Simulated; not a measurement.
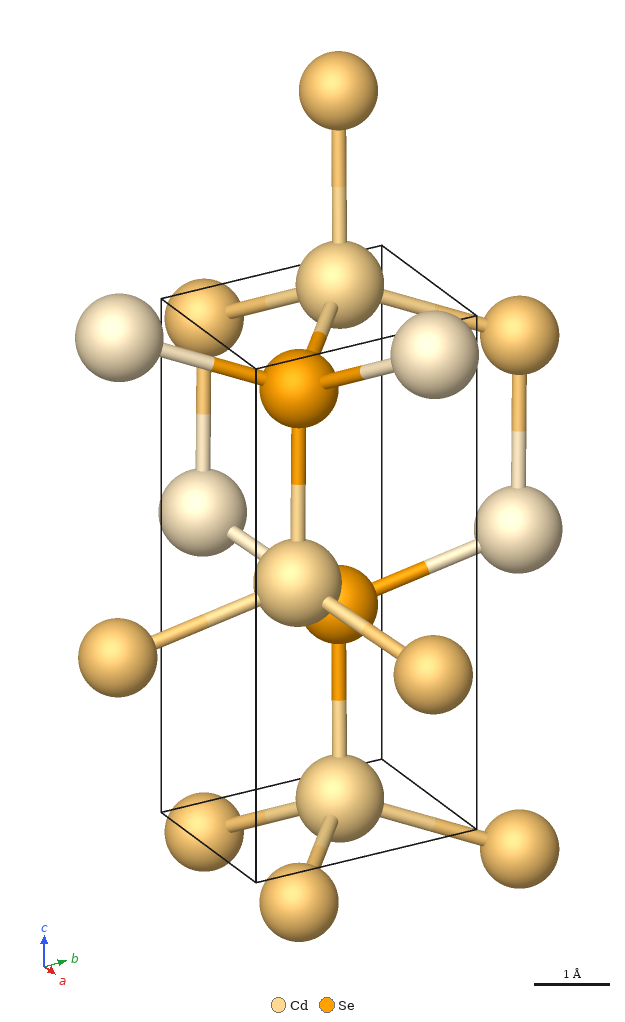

A ball-and-stick picture of a crystal structure, seen slightly off an axis. The unit cell is drawn as a box. Atoms of adjacent cells appear where they bond to atoms in the box, in fainter colours.

CdSe, a = 4.400 Å, b = 4.356 Å, c = 7.077 Å, α = 90.00°, β = 90.00°, γ = 120.34°. Strictly the space group is Cmc2_1 (No. 36, within 0.01 Å). It is a distorted form of a primitive hexagonal structure, space group P6_3mc (No. 186) within 0.25 Å: wurtzite. Origin of the cell: a structure based on an entry of the Crystallography Open Database. The cell was then strained or its atoms displaced on purpose. It went into a calculation with the program.

This one geometry was computed with an electronic-structure code (DFT, plane waves, PAW) at three levels of theory: r2SCAN, HSE06 and PBE. It was relaxed with r2SCAN and then strained.

Q: How does the band gap change with the level of theory?

A: PBE: a gap of 0.57 eV, direct; r2SCAN: a gap of 1.06 eV, direct; HSE06: a gap of 1.50 eV, direct.

Q: Collect the results in a table.

A:
| level | cutoff (eV) | k-mesh of the run's cell | gap (eV) | pressure (GPa) |
| --- | --- | --- | --- | --- |
| r2SCAN | 500 | 12×12×4 | 1.06 | -0.7 |
| HSE06 | 420 | 6×6×4 | 1.50 | -0.4 |
| PBE | 420 | 12×12×4 | 0.57 | 0.8 |

Gaps are taken on the k-mesh, the band path or extra points of each run.

Wall times with 4 atoms in the input: PBE single point, 14 s; r2SCAN single point, 34 s; HSE06 single point, 2.3 min. They ran on 4 threads of Arm Neoverse V2. Launch command: `dft run input.yaml --threads 4 --pin off --max-ram 4608MiB --backend cpu --events-out ev --progress --plain --runs-dir out`. Each time covers all that its run computed. The hosts were shared with other jobs. The program was a development build.
